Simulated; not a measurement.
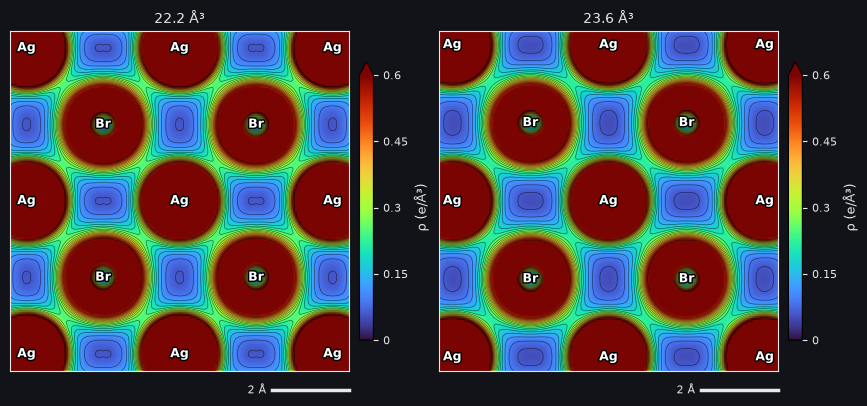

AgBr. The valence pseudo-density of cells scaled evenly to different volumes (given per atom above each panel), on the (110) plane of each (indices in the axes of the cell below), at one length scale and on one colour scale.

Method: Kohn-Sham DFT of a periodic cell, HSE06, built-in PAW.

The density is the valence pseudo-density of a PAW calculation; it isn't the true density close to the nuclei.

The largest cell:

```yaml
crystal:
  lattice:
    - [0.00000, 2.87015, 2.87015]
    - [2.87015, 0.00000, 2.87015]
    - [2.87015, 2.87015, 0.00000]
  atoms:
    - { symbol: Ag, position: [0.00000, 0.00000, 0.00000] }
    - { symbol: Br, position: [0.50000, 0.50000, 0.50000] }
```

| volume (Å³/atom) | Ag–Br contact in the plane (Å) | ρ at its midpoint (e/Å³) | pressure (GPa) | gap on the mesh (eV) | 
| --- | --- | --- | --- | --- |
| 22.22 | 2.812 | 0.251 | 5.6 | 2.02 | 
| 22.70 | 2.831 | ? | ? | ? | 
| 23.64 | 2.870 | 0.225 | 2.0 | 2.02 | 

### Estimate the missing row, and compare with the calculation.

Over the known rows ln ρ falls by 1.89 per Å of Ag–Br distance (the line through the two), which gives 0.242 e/Å³ at 2.831 Å; the calculation gives 0.242 e/Å³. For the pressure, a straight line in volume between the neighbouring rows gives 4.4 GPa; the calculation gives 4.3. For the gap on the mesh, a straight line in volume between the neighbouring rows gives 2.02 eV; the calculation gives 2.02.

Time and hardware: 3 timed runs behind this (HSE06 single point; inputs of 2 atoms) took 15 to 16 s of wall time each, on one NVIDIA H100 GPU, with 2 threads of AMD EPYC 7R13 (Zen 3). The hosts were shared, and the program was a development build.
